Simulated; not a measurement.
## Energy of Ta2Ni along an even scaling of the cell

System: Ta2Ni (6 atoms in the cell).
Method: Kohn-Sham DFT of a periodic cell, PBE, built-in PAW, spin-polarised.

The 6 runs differ only in the geometry, by an even scaling of the cell at fixed fractional positions. The structure derives from an entry of the Crystallography Open Database.

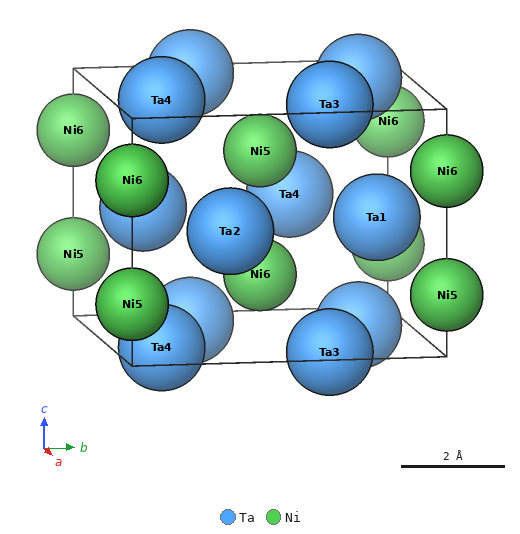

Figure 1. The structure of run 4 (spheres-only view of the cell 2 times as large as that of the calculation, set on its symmetry axes, seen slightly off an axis; atoms are numbered from 1 in the order of the input).

## Input of run 4
```yaml
crystal:
  lattice:
    - [-3.1285833813, 3.1285833813, 2.4521329205]
    - [3.1285833813, -3.1285833813, 2.4521329205]
    - [3.1285833813, 3.1285833813, -2.4521329205]
  atoms:
    - { symbol: Ta, position: [0.342, 0.158, 0.5] }
    - { symbol: Ta, position: [0.842, 0.342, 0.184] }
    - { symbol: Ta, position: [0.658, 0.842, 0.5] }
    - { symbol: Ta, position: [0.158, 0.658, 0.816] }
    - { symbol: Ni, position: [0.25, 0.25, 0.0], spin: 1.0 }
    - { symbol: Ni, position: [0.75, 0.75, 0.0], spin: 1.0 }
hamiltonian:
  xc: pbe
  pseudopotentials: { kind: paw }
magnetization:
  spin_polarized: true
kpoints:
  mp_grid: { grid: [7, 7, 7] }
scf:
  occupations: { method: fermi_dirac, width: 0.05 }
output:
  forces: true
  stress: true
  eigenvalues: true
```

Command:
```bash
dft run input.yaml --threads 2 --pin off --max-ram 5120MiB --backend cpu --events-out ev --progress --plain --runs-dir out
```

Lattice vectors (Å) and fractional positions of run 4:
```
  -3.128583    3.128583    2.452133
   3.128583   -3.128583    2.452133
   3.128583    3.128583   -2.452133
Ta  0.342000  0.158000  0.500000
Ta  0.842000  0.342000  0.184000
Ta  0.658000  0.842000  0.500000
Ta  0.158000  0.658000  0.816000
Ni  0.250000  0.250000  0.000000
Ni  0.750000  0.750000  0.000000
```

Run 3 differs from it as follows:
```diff
-    - [-3.1285833813, 3.1285833813, 2.4521329205]
-    - [3.1285833813, -3.1285833813, 2.4521329205]
-    - [3.1285833813, 3.1285833813, -2.4521329205]
+    - [-3.108, 3.108, 2.436]
+    - [3.108, -3.108, 2.436]
+    - [3.108, 3.108, -2.436]
```

## Results, with one run withheld

| run | volume per atom (Å³) | free energy per atom, from the lowest run given (meV) | pressure (GPa) |
| --- | --- | --- | --- |
| 1 | 14.746 | 44.33 | 16.12 |
| 2 | 15.060 | 18.41 | 10.45 |
| 3 | 15.687 | ? | ? |
| 4 | 16.001 | 0.00 | −3.47 |
| 5 | 16.315 | 10.54 | −7.23 |
| 6 | 16.629 | 28.09 | −10.63 |

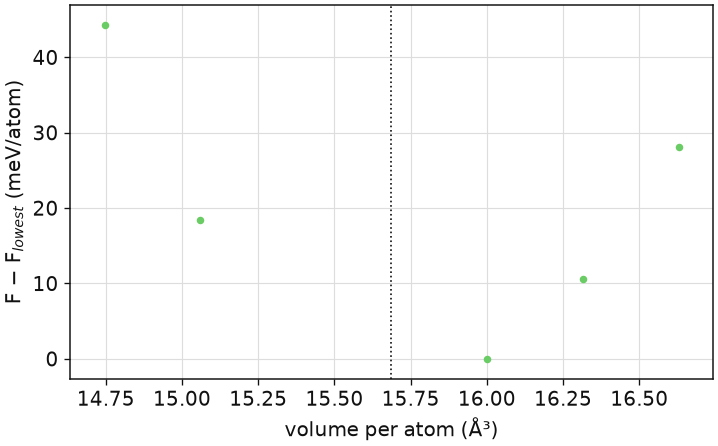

Figure 2. Free energy per atom of the runs given; the dotted line marks run 3.

What should run 3 give?

A cubic polynomial in V^(−2/3) (the Birch–Murnaghan form), fitted to the 5 runs given, misses them by under 0.01 meV per atom. With x = V^(−2/3) − 0.15934 Å⁻², it reads F = −2.8604 + 206.81 x + 9.4288e+05 x² + 3.559e+05 x³ (meV per atom). At run 3 it gives −2.76 meV per atom, and the run itself gives −2.78. The slope of the fit gives a pressure −dF/dV of 0.71 GPa there, and the run prints 0.70 GPa. The fit has its minimum at 15.738 Å³ per atom, where V d²F/dV² gives 216 GPa. Cell shape and fractional positions are held, so this is the stiffness under even scaling; the relaxed bulk modulus wasn't computed.

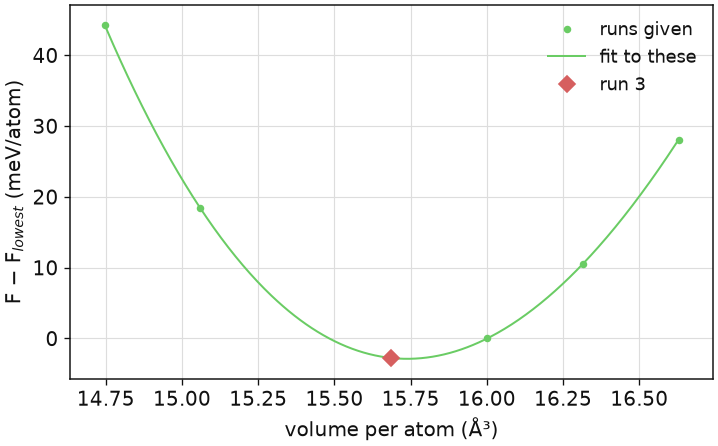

Figure 3. The fit and the withheld run.

## Output, shortened to warnings, some set-up lines, iterations and results (run 3)
```
WARN: the starting moments were not kept: the SCF closed with an absolute magnetisation of 1.3e-5 μB, where they sum to 2 μB in size (2 sites). That is at most 0.1 of that sum. Measured as dr2_m measures the in/out step, that magnetisation stands 1.1e-11 eV from none, at or under the dr2_threshold of 1.0e-7 eV: it is no larger than a step whose dr2_m would equal this threshold. The system may …
Basis set: ecut = 420 eV, 1841 PW (Γ), exchange–correlation on 72×72×72 points (8 copies of the dense FFT grid, shifted against one another)
Symmetry: 16 space group operations
k-points: 40 of 343
Initial density: superposition of atomic densities (chi_scale 0.1, normalization cell)
[...]
SCF iter   1: F=—  HF=-51409.804526 eV  |F-HF|=—  |Δ(HF+E_count)|=         —  Δρ=8.61e-2 (↑8.61e-2 ↓4.46e-2)  dr2=3.65e0  dr2_m=2.93e0  M=0.178 μB ∫|m|=0.353 μB  β_m=0.30  …
SCF iter   2: F=—  HF=-51408.609532 eV  |F-HF|=—  |Δ(HF+E_count)|=    1.19e0  Δρ=5.85e-2 (↑3.88e-2 ↓5.85e-2)  dr2=3.00e0  dr2_m=1.66e0  M=0.129 μB ∫|m|=0.257 μB  β_m=0.51  …
SCF iter   3: F=—  HF=-51409.669643 eV  |F-HF|=—  |Δ(HF+E_count)|=    1.06e0  Δρ=3.00e-2 (↑2.65e-2 ↓3.00e-2)  dr2=1.16e0  dr2_m=5.41e-1  M=0.071 μB ∫|m|=0.166 μB  β_m=0.76  …
SCF iter   4: F=—  HF=-51410.076997 eV  |F-HF|=—  |Δ(HF+E_count)|=   4.07e-1  Δρ=1.80e-2 (↑1.55e-2 ↓1.80e-2)  dr2=1.00e0  dr2_m=1.45e-3  M=-0.007 μB ∫|m|=0.034 μB  β_m=0.70  …
SCF iter   5: F=—  HF=-51409.924601 eV  |F-HF|=—  |Δ(HF+E_count)|=   1.52e-1  Δρ=6.03e-3 (↑6.03e-3 ↓5.37e-3)  dr2=6.82e-2  dr2_m=9.80e-5  M=-0.007 μB ∫|m|=0.014 μB  β_m=0.85  …
SCF iter   6: F=—  HF=-51409.947415 eV  |F-HF|=—  |Δ(HF+E_count)|=   2.28e-2  Δρ=2.32e-3 (↑2.11e-3 ↓2.32e-3)  dr2=1.38e-2  dr2_m=1.93e-5  M=-0.002 μB ∫|m|=0.004 μB  β_m=0.92  …
SCF iter   7: F=—  HF=-51409.949527 eV  |F-HF|=—  |Δ(HF+E_count)|=   2.11e-3  Δρ=4.49e-4 (↑4.49e-4 ↓4.04e-4)  dr2=6.15e-4  dr2_m=1.15e-6  M=-0.001 μB ∫|m|=0.002 μB  β_m=0.96  …
SCF iter   8: F=—  HF=-51409.949573 eV  |F-HF|=—  |Δ(HF+E_count)|=   4.62e-5  Δρ=1.22e-4 (↑1.22e-4 ↓9.82e-5)  dr2=3.86e-5  dr2_m=1.43e-7  M=-0.000 μB ∫|m|=0.001 μB  β_m=0.98  …
SCF iter   9: F=—  HF=-51409.949574 eV  |F-HF|=—  |Δ(HF+E_count)|=   8.07e-7  Δρ=8.87e-6 (↑6.01e-6 ↓8.87e-6)  dr2=2.00e-7  dr2_m=4.38e-9  M=-0.000 μB ∫|m|=0.000 μB  β_m=0.97  …
SCF iter  10: F=—  HF=-51409.949574 eV  |F-HF|=—  |Δ(HF+E_count)|=   4.51e-8  Δρ=6.08e-6 (↑4.85e-6 ↓6.08e-6)  dr2=9.50e-8  dr2_m=5.71e-10  M=-0.000 μB ∫|m|=0.000 μB  β_m=0.98 …
SCF iter  11: F=—  HF=-51409.949574 eV  |F-HF|=—  |Δ(HF+E_count)|=   8.46e-9  Δρ=1.79e-6 (↑1.36e-6 ↓1.79e-6)  dr2=7.62e-9  dr2_m=9.27e-11  M=-0.000 μB ∫|m|=0.000 μB  β_m=0.91 …
SCF iter  12: F=-51409.949574 eV  HF=-51409.949574 eV  |F-HF|=3.02e-9  |Δ(HF+E_count)|=  3.64e-10  Δρ=1.03e-6 (↑1.03e-6 ↓9.43e-7)  dr2=3.16e-9  dr2_m=7.71e-12  M=-0.000 μB …
SCF 1 converged in 12 iterations: F = -51409.949574 eV  dr2 = 3.16e-9
WARN: the starting moments were not kept: the SCF closed with an absolute magnetisation of 1.3e-5 μB, where they sum to 2 μB in size (2 sites). That is at most 0.1 of that sum. Measured as dr2_m measures the in/out step, that magnetisation stands 1.1e-11 eV from none, at or under the dr2_threshold …
SCF converged after 12 iterations
Magnetization: -0.0000 μB (44.0000 up, 44.0000 down)
Absolute magnetization: 0.0000 μB (∫|ρ↑−ρ↓|, with the PAW one-centre terms)
Spin contamination: 0.0000 ħ² per cell (⟨S²⟩ above its minimum at these occupations)
Per-site moments (μB) at R_I (Å): [(-1.3037586871889598e-6, 1.0888305468761794), (-1.3037586873412046e-6, 1.0888305468761792), (-1.303758687551248e-6, 1.0888305468761794), (-1.3037586872835418e-6, 1.0888305468761794), (6.661733351508784e-7, 1.00485), (6.661733351661824e-7, 1.00485)]
Free energy (F): -51409.949574 eV
Harris-Foulkes:  -51409.949574 eV  (|F-HF|=3.02e-9)
Internal energy: -51409.899161 eV  (E = F + TS)
E sigma→0 (E₀):  -51409.924367 eV
Entropy (-TS):   -0.050413 eV (-8.402 meV/atom)
Fermi energy:    18.793836 eV
--- Per-component energies (eV) ---
  E_band       = -997.855586
  E_kinetic    = 2025.744263
  E_local      = -10817.235672  (includes V_loc(G=0)·N_el)
  E_nonlocal   = 1311.938589
  E_hartree    = 4500.244028
[...]
```

Warnings of the run: starting moments were lost or changed. Spin–orbit coupling is left out, which matters for Ta.

Time and hardware: 6 timed runs behind this (PBE single point; inputs of 6 atoms) needed 15 to 18 s of wall time each (median 16 s), on 2 threads of Arm Neoverse V2. The hosts were shared with other jobs. The program was a development build.
